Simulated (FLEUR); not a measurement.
System: Cu (space group Cmcm).

Calculation (FLEUR MaX-R8.1 (later development tree)): all-electron LAPW DFT, no spin polarisation; energies at scaled volumes of the given cell, shape and fractions fixed, counted from the fit's minimum, third-order Birch-Murnaghan fit. All runs: no spin polarisation.

- k mesh: 11×11×11
- occupations: Fermi–Dirac
- smearing width: 0.05 eV
- potentials: all electron

What does the calculation give for the energy against volume, with one curve for each functional? The cases: SCAN; LDA.

The fitted equilibrium volumes, smallest first, are LDA 11.402, SCAN 11.826 Å³/atom. The fitted bulk moduli, smallest first, are SCAN 153.6, LDA 173.8 GPa.

SCAN:
```csv
volume (Å³/atom),energy (meV/atom)
11.27,13.61
11.51,4.18
11.99,1.10
12.47,15.26
12.71,27.55
```

LDA:
```csv
volume (Å³/atom),energy (meV/atom)
11.27,0.79
11.51,0.59
11.99,15.01
12.47,45.50
12.71,65.56
```

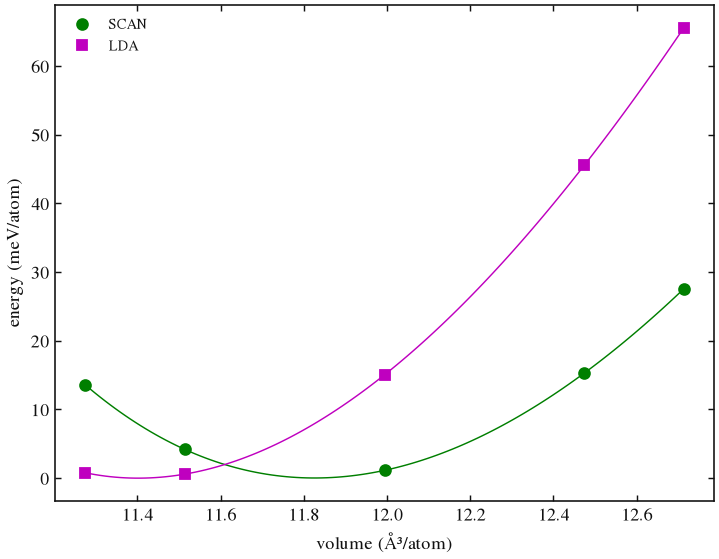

Caveats: the atomic fractions, and in a volume scan the shape, are frozen while scaling, which makes layered, chain and framework solids too stiff.
